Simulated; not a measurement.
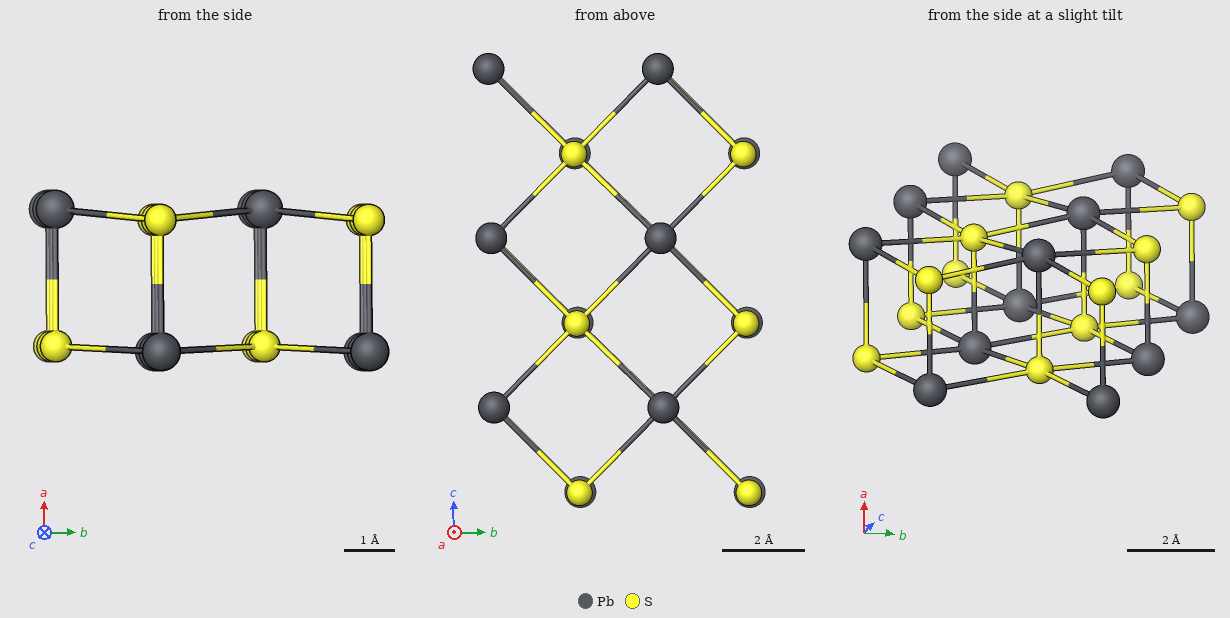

A ball-and-stick picture of a periodic sheet, seen from the side, from above and from the side at a slight tilt. The surface normal points up in side views; the vacuum is left out. 2×3 cells are drawn in the plane, with atoms at the edges repeated.

The cell holds 2 Pb, 2 S.

With which atoms do the two faces end?

Answer. The top face ends in Pb and S, the bottom face in Pb and S. The two faces are alike.

What is the thickness of the slab?

Answer. About 2.9 Å from the lowest to the highest atom.

Give the sequence of planes from the top.

Answer. Two planes: PbS / PbS.

What does the bonding look like?

Answer. Pb is coordinated by five S in a distorted square pyramidal arrangement at about 2.6 to 3.0 Å. About every S there are five Pb in a distorted square pyramidal arrangement at about 2.6 to 3.0 Å. The contacts within bonding distance build PbS layers parallel to the surface.

It goes back to a structure listed in the Materials Project. The cell was then strained or its atoms displaced on purpose. An electronic-structure calculation with the program was run on it.

Cost: the PBE single point behind this (4 atoms in its input) needed 47 s (wall time) on one thread (processor not recorded). Command: `dft run input.yaml --threads 1 --pin off --max-ram 1331MiB --backend cpu --events-out ev --progress --plain --runs-dir out`. The program was a development build.
